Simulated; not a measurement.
**Single-point calculation, with input and output: Si₂₃C₂₄ (part 2 of 2)**

The same run, continued: Si₂₃C₂₄ (defect cell, 47 atoms in the cell); DFT PBE, scalar-relativistic, plane waves, PAW, spin-polarised; cutoff 420 eV, 2×2×2 k-mesh, Gaussian smearing of 0.05 eV, collinear spins. The structure derives from an entry of the Crystallography Open Database.

Output, continued:
```
--- Forces (eV/Å), atoms counted from 1 ---
  atom   1  Si     0.00159044    -0.00955041     0.01021319
  atom   2  Si    -0.00241171     0.00618362     0.01136002
  atom   3  Si     0.00509070     0.00396692     0.01095820
  atom   4  Si    -0.00006132     0.00318699    -0.00269270
  atom   5  Si     0.00014885    -0.00140142    -0.00427527
  atom   6  Si    -0.00482082    -0.00088767    -0.00353160
  atom   7  Si     0.00440245    -0.00090178    -0.00435814
  atom   8  Si    -0.00015874     0.00852663     0.00530008
  atom   9  Si    -0.00008396    -0.00051404    -0.00362864
  atom  10  Si    -0.00853556    -0.00483282     0.00678895
  atom  11  Si     0.00832230    -0.00468798     0.00626893
  atom  12  Si     0.00182256    -0.01137300    -0.00067797
  atom  13  Si     0.00027833     0.00052665    -0.01778134
  atom  14  Si     0.00928728     0.00516476    -0.00082403
  atom  15  Si    -0.00989983     0.00611951     0.00011906
  atom  16  Si     0.00061436    -0.00154554     0.01447270
  atom  17  Si    -0.00111850    -0.00537174    -0.00097267
  atom  18  Si    -0.00400083     0.00083980     0.00067455
  atom  19  Si     0.00265223     0.00024874     0.00457001
  atom  20  Si     0.00051515    -0.00101899    -0.00089870
  atom  21  Si    -0.00035232    -0.00337029    -0.00953978
  atom  22  Si    -0.00214223     0.00102030    -0.01098139
  atom  23  Si     0.00315239     0.00222324    -0.01024491
  atom  24  C      0.00015832     0.00171594    -0.00334495
  atom  25  C     -0.00127096    -0.00199793    -0.00277559
  atom  26  C     -0.00032587    -0.00025823    -0.00460836
  atom  27  C     -0.00014254    -0.00177140    -0.00473706
  atom  28  C     -0.00040417     0.00222619     0.00705807
  atom  29  C      0.00039444    -0.00053537     0.00726106
  atom  30  C     -0.00306657    -0.00088552     0.00544361
  atom  31  C      0.00256004    -0.00106862     0.00559108
  atom  32  C      0.00057113     0.00054001    -0.00756457
  atom  33  C     -0.00142888    -0.00299505     0.00355119
  atom  34  C     -0.00447250     0.00286681     0.00344362
  atom  35  C      0.00373835     0.00268223     0.00392846
  atom  36  C      0.00028964    -0.00016690     0.00145190
  atom  37  C     -0.00027126    -0.00021540     0.00119831
  atom  38  C     -0.00026644     0.00046706    -0.00020903
  atom  39  C      0.00071318     0.00075041    -0.00026738
  atom  40  C     -0.00083153     0.00258394    -0.01252845
  atom  41  C     -0.00158213    -0.00379607    -0.01118946
  atom  42  C     -0.00428511     0.00230884    -0.00743899
  atom  43  C      0.00547777     0.00504983    -0.00717627
  atom  44  C     -0.00011139     0.00104396     0.00358729
  atom  45  C      0.00022783    -0.00188406     0.00613111
  atom  46  C     -0.00242103     0.00050442     0.00629947
  atom  47  C      0.00245868     0.00028296     0.00658568
  max |Σ_I F_I| component: 9.28e-6 eV/Å
--- Band table (eV; the first three rows and the last of 16) ---
  k-point 0 ↑: bands = ["-6.3378", "-5.8499", "-5.6984", "-4.3135", "-4.2435", "-2.9637", "-2.8762", "-2.8592", "-2.8154", "-2.8125", "-2.7953", "-2.6571", "-2.5291", "-2.3657", "-2.3246", "-2.1535", "-2.1421", "-1.9150", "-1.7204", "-1.5989", "-1.5459", "-1.4078", "-1.3697", "-1.3052", "0.5395", "0.6317", "0.6572", "0.7521", "0.9178", "0.9271", "1.0775", "1.3281", "1.4627", "1.5726", "1.6458", "1.8186", "1.8656", "1.9701", "2.0693", "2.1221", "2.2045", "2.3919", "2.8103", "2.9854", "4.4564", "4.6389", "4.8368", "4.8796", "4.9804", "5.0014", "5.4449", "5.5880", "5.6012", "5.7204", "5.9050", "5.9109", "5.9212", "5.9584", "6.0824", "6.1521", "6.1741", "6.2554", "6.4804", "6.5000", "6.6572", "6.6903", "6.7302", "6.7915", "6.8565", "7.0376", "7.1966", "7.2730", "7.2752", "7.3869", "7.3896", "7.5202", "7.6278", "7.7107", "7.7673", "7.7998", "7.8211", "7.9563", "7.9830", "8.0053", "8.1139", "8.1191", "8.4623", "8.4691", "8.5448", "8.7529", "8.7580", "9.0163", "9.0231", "9.4407", "10.6483", "10.6573", "11.1316", "11.1573", "11.2773", "11.7037", "11.7301", "11.8773", "12.3511", "12.5495", "12.5633", "12.6183", "12.6848", "13.0876", "13.7313", "13.9608", "13.9699", "14.1220", "14.2690", "14.2946", "14.4254", "14.5045", "14.6111", "14.6954", "14.7757", "14.8732", "15.0065", "15.1250", "15.3149", "15.4544", "15.7098", "15.7941", "15.9485", "15.9652", "16.0032", "16.0370", "16.0535", "16.0705", "16.1845", "16.2678", "16.2853", "16.4655", "16.5733", "16.6048", "16.6263", "16.7608", "16.7706", "16.8612"]
  k-point 1 ↑: bands = ["-6.2679", "-6.1103", "-5.1816", "-5.0736", "-3.3905", "-3.3042", "-2.9550", "-2.8934", "-2.8558", "-2.8289", "-2.7551", "-2.6689", "-2.5024", "-2.4531", "-2.2495", "-2.2378", "-2.0082", "-1.9446", "-1.7298", "-1.6698", "-1.5420", "-1.3856", "-1.3551", "-1.2848", "0.5892", "0.6946", "0.7432", "0.9067", "1.0257", "1.0639", "1.2085", "1.2525", "1.2681", "1.4910", "1.5005", "1.5819", "1.7091", "1.8453", "2.0996", "2.1237", "2.2751", "2.3743", "2.4206", "4.3666", "4.4994", "4.5311", "4.6593", "4.7283", "4.7821", "4.9266", "5.1654", "5.4823", "5.6567", "5.8321", "5.8697", "5.9203", "5.9329", "6.0140", "6.1135", "6.1816", "6.2034", "6.2536", "6.2545", "6.3950", "6.4986", "6.6718", "6.7616", "6.8390", "7.0387", "7.1544", "7.2485", "7.2835", "7.3718", "7.3885", "7.4401", "7.4881", "7.5652", "7.7352", "7.8189", "7.9193", "7.9405", "7.9660", "7.9678", "7.9814", "8.1539", "8.1620", "8.3485", "8.4219", "8.4315", "8.7848", "8.7920", "9.0028", "9.0112", "9.2645", "10.6498", "10.6536", "11.1293", "11.2070", "11.2739", "11.7184", "11.7448", "11.8863", "12.3236", "12.3785", "12.5710", "12.6718", "13.0708", "13.0878", "13.7248", "13.7665", "13.9752", "14.0652", "14.1064", "14.2913", "14.3449", "14.5204", "14.5815", "14.7784", "14.7819", "14.9431", "15.0771", "15.1575", "15.1755", "15.6865", "15.6958", "15.7648", "15.8850", "15.9753", "16.0087", "16.0263", "16.0602", "16.1093", "16.1312", "16.1799", "16.1969", "16.3944", "16.5466", "16.5994", "16.6339", "16.6515", "16.7618", "16.8015"]
  k-point 2 ↑: bands = ["-5.3649", "-5.2323", "-4.8492", "-4.8257", "-4.7804", "-4.5025", "-3.4791", "-3.3670", "-3.3414", "-3.2795", "-3.2655", "-3.2319", "-3.1450", "-2.7951", "-2.4428", "-2.4054", "-2.2503", "-2.0336", "-2.0082", "-1.6045", "-1.3134", "-1.1468", "-1.1435", "-1.1079", "1.3415", "1.5847", "1.7503", "1.7802", "1.8749", "1.9156", "2.0301", "2.0313", "2.1954", "2.7385", "2.8483", "2.9717", "2.9954", "3.0520", "3.0961", "3.2644", "3.4101", "3.6997", "4.0319", "4.0453", "4.1743", "4.2039", "4.3143", "4.3488", "4.3986", "4.4205", "4.4907", "4.4968", "4.5056", "4.6531", "4.8415", "5.1018", "5.1516", "5.1999", "5.2783", "5.4206", "5.4285", "5.4841", "5.6175", "5.6239", "5.6782", "5.7442", "5.9088", "5.9629", "6.5489", "6.6312", "6.7314", "6.7800", "6.7959", "6.8631", "6.9360", "6.9988", "7.0543", "7.0813", "7.1757", "7.1973", "7.3504", "7.3666", "7.3856", "7.4235", "7.5050", "7.7713", "7.9007", "7.9512", "7.9998", "8.2067", "8.4348", "8.4767", "8.5159", "9.0364", "9.8642", "10.5713", "12.8082", "12.8456", "12.9722", "13.0114", "13.0642", "13.1492", "13.3121", "13.4638", "13.5491", "13.5634", "13.6538", "13.7231", "13.9704", "13.9802", "14.2110", "14.2534", "14.9593", "15.3070", "15.3614", "15.3681", "15.4211", "15.5043", "15.5855", "15.6410", "15.7376", "15.8352", "15.9002", "15.9642", "16.0257", "16.1866", "16.3997", "16.6226", "16.7457", "16.7515", "16.9390", "17.0364", "17.0497", "17.1783", "17.1949", "17.2258", "17.2996", "17.3383", "17.4691", "17.5106", "17.5580", "17.6693"]
  k-point 7 ↓: bands = ["-5.3367", "-5.2131", "-5.0325", "-4.9078", "-4.5373", "-4.3428", "-3.7987", "-3.7241", "-3.3083", "-3.2726", "-3.0807", "-3.0257", "-2.8862", "-2.8012", "-2.6081", "-2.3804", "-2.1893", "-2.1030", "-1.9504", "-1.6957", "-1.4479", "-1.2210", "-1.0619", "-1.0458", "1.5055", "1.6680", "1.7157", "1.7727", "1.9184", "1.9499", "1.9995", "2.1350", "2.2501", "2.5178", "2.5837", "2.7256", "2.8320", "3.0950", "3.1295", "3.5391", "3.6086", "3.8564", "3.9545", "4.0417", "4.0713", "4.1061", "4.1824", "4.3469", "4.3959", "4.4122", "4.5109", "4.5480", "4.6835", "4.7952", "4.9515", "4.9923", "5.0119", "5.0497", "5.2882", "5.4154", "5.4574", "5.6644", "5.7374", "5.7524", "5.8105", "5.9157", "5.9319", "5.9561", "6.3491", "6.3760", "6.6386", "6.6747", "6.7244", "6.8056", "6.8451", "6.9091", "6.9937", "7.0251", "7.1058", "7.2686", "7.4391", "7.4529", "7.4769", "7.5139", "7.6802", "7.7063", "7.8727", "7.9413", "8.0328", "8.1854", "8.4080", "8.4742", "8.5473", "9.0413", "9.8475", "10.5642", "12.8065", "12.8092", "12.8722", "12.9851", "13.0797", "13.3653", "13.4271", "13.4681", "13.5308", "13.6041", "13.6413", "13.7950", "13.9148", "13.9802", "14.1700", "14.2453", "14.9473", "14.9853", "15.0933", "15.3067", "15.3667", "15.5253", "15.5918", "15.6794", "15.7275", "15.7703", "15.9054", "16.1373", "16.2454", "16.2949", "16.4606", "16.5477", "16.6166", "16.7870", "16.8337", "16.9840", "17.0659", "17.1032", "17.1577", "17.2205", "17.3895", "17.4984", "17.5767", "17.6884", "17.7018", "17.7658"]
--- Löwdin populations: 47 sites ---
  site symbol       q [e]    m [muB]
     0     Si      2.9008    -0.0000
     1     Si      2.9007    -0.0000
     2     Si      2.9008    -0.0000
     3     Si      2.9365     0.0000
     4     Si      2.9345     0.0000
     5     Si      2.9352     0.0000
     6     Si      2.9352     0.0000
     7     Si      2.9374     0.0000
     8     Si      2.9351    -0.0000
     9     Si      2.9374     0.0000
    10     Si      2.9374     0.0000
    11     Si      2.9217     0.0000
    12     Si      2.9194     0.0000
    13     Si      2.9215     0.0000
    14     Si      2.9215     0.0000
    15     Si      2.9122     0.0000
    16     Si      2.9173    -0.0000
    17     Si      2.9174    -0.0000
    18     Si      2.9174    -0.0000
    19     Si      2.9178     0.0000
    20     Si      2.9186     0.0000
    21     Si      2.9206     0.0000
    22     Si      2.9206     0.0000
    23      C      4.9896     0.0000
    24      C      4.9896     0.0000
    25      C      4.9898     0.0000
    26      C      4.9898     0.0000
    27      C      4.9944    -0.0000
    28      C      5.0025     0.0000
    29      C      4.9955    -0.0000
    30      C      4.9955    -0.0000
    31      C      4.8535    -0.0000
    32      C      5.0002    -0.0000
    33      C      5.0004    -0.0000
    34      C      5.0004    -0.0000
    35      C      4.9860     0.0000
    36      C      4.9883     0.0000
    37      C      4.9885     0.0000
    38      C      4.9885     0.0000
    39      C      4.9793     0.0000
    40      C      4.7310     0.0000
    41      C      4.7305     0.0000
    42      C      4.7302     0.0000
    43      C      4.9859     0.0000
    44      C      4.9897    -0.0000
    45      C      4.9856    -0.0000
    46      C      4.9855    -0.0000
  spilling = 0.010174 (of n_electrons = 188.000000)
--- Bader charges: 47 sites ---
  site symbol  charge [e]  shift [e]    m [muB]
     0     Si      2.8269     0.0170     0.0000
     1     Si      2.8273     0.0170     0.0000
     2     Si      2.8273     0.0170     0.0000
     3     Si      2.7851     0.0149     0.0000
     4     Si      2.7890     0.0148     0.0000
     5     Si      2.7895     0.0152     0.0000
     6     Si      2.7895     0.0152     0.0000
     7     Si      2.7753     0.0151     0.0000
     8     Si      2.8004     0.0151     0.0000
     9     Si      2.7759     0.0151     0.0000
    10     Si      2.7758     0.0151     0.0000
    11     Si      2.8032     0.0156     0.0000
    12     Si      2.7873     0.0149     0.0000
    13     Si      2.8039     0.0152     0.0000
    14     Si      2.8039     0.0152     0.0000
    15     Si      2.7910     0.0150     0.0000
    16     Si      2.8017     0.0153     0.0000
    17     Si      2.8015     0.0153     0.0000
    18     Si      2.8015     0.0153     0.0000
    19     Si      2.7941     0.0149     0.0000
    20     Si      2.8009     0.0156     0.0000
    21     Si      2.7964     0.0157     0.0000
    22     Si      2.7964     0.0157     0.0000
    23      C     -2.7738     0.0151     0.0000
    24      C     -2.7558     0.0152     0.0000
    25      C     -2.7741     0.0151     0.0000
    26      C     -2.7740     0.0151     0.0000
    27      C     -2.7670     0.0160     0.0000
    28      C     -2.7863     0.0149     0.0000
    29      C     -2.7687     0.0161     0.0000
    30      C     -2.7687     0.0160     0.0000
    31      C     -2.3444     0.0115     0.0000
    32      C     -2.8118     0.0156     0.0000
    33      C     -2.8123     0.0160     0.0000
    34      C     -2.8123     0.0156     0.0000
    35      C     -2.7883     0.0149     0.0000
    36      C     -2.7910     0.0149     0.0000
    37      C     -2.7917     0.0149     0.0000
    38      C     -2.7918     0.0149     0.0000
    39      C     -2.7788     0.0160     0.0000
    40      C     -2.1013     0.0125     0.0000
    41      C     -2.1003     0.0125     0.0000
    42      C     -2.0999     0.0125     0.0000
    43      C     -2.7836     0.0148     0.0000
    44      C     -2.7946     0.0156     0.0000
    45      C     -2.7867     0.0148     0.0000
    46      C     -2.7867     0.0148     0.0000
  estimated error of the sums over rays = 6.1e-4 e
```

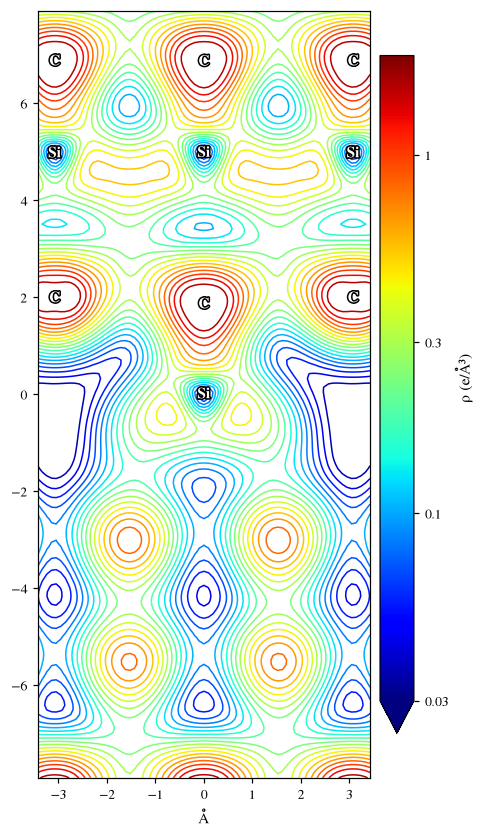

**Figure 1.** Valence electron density on the (010) plane of the calculation cell. The section cuts through Si and C sites. Si–C (1.86 Å): ρ at the midpoint is about 0.92 e/Å³. Si–C (1.86 Å): ρ is about 0.92 e/Å³ halfway. Away from the nuclei the density in this plane falls to 0.03 e/Å³ at its lowest. In a PAW calculation such maps are meaningful between the atoms, not at the nuclei.

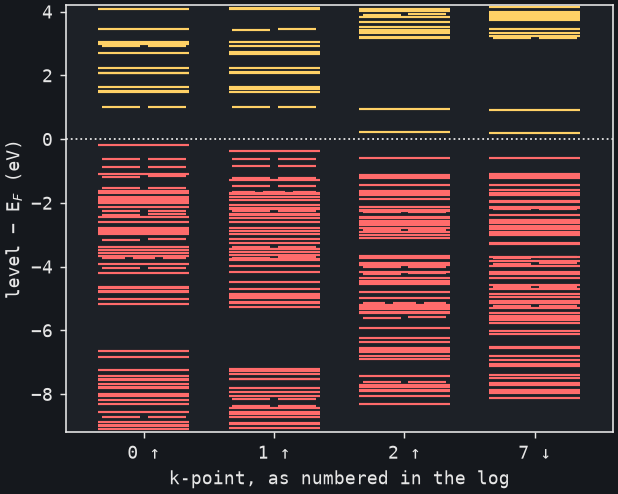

**Figure 2.** Kohn–Sham levels near the Fermi level (dotted) at the few k-points that the log prints; levels within 0.02 eV of each other stand side by side. Among these points the highest filled and lowest empty levels are 0.41 eV apart, which is the gap on the mesh.

Results in brief:

| quantity | value |
| --- | --- |
| outcome | converged |
| electrons treated | 188 |
| free energy | −20647.9517 eV |
| Fermi energy | 9.642 eV |
| gap on the k-point mesh | 0.41 eV |
| net moment of the cell | 0.00 μB |
| integrated absolute moment | 0.00 μB |
| largest force (length of the vector) | 0.018 eV/Å |
| wall time | 5.3 min (CPU time 21 min) |
| peak memory | 2.3 GiB |

The program warns: starting moments were lost or changed.

Hardware used: 4 threads of Arm Neoverse N1. The host was shared, and the program was a development build.
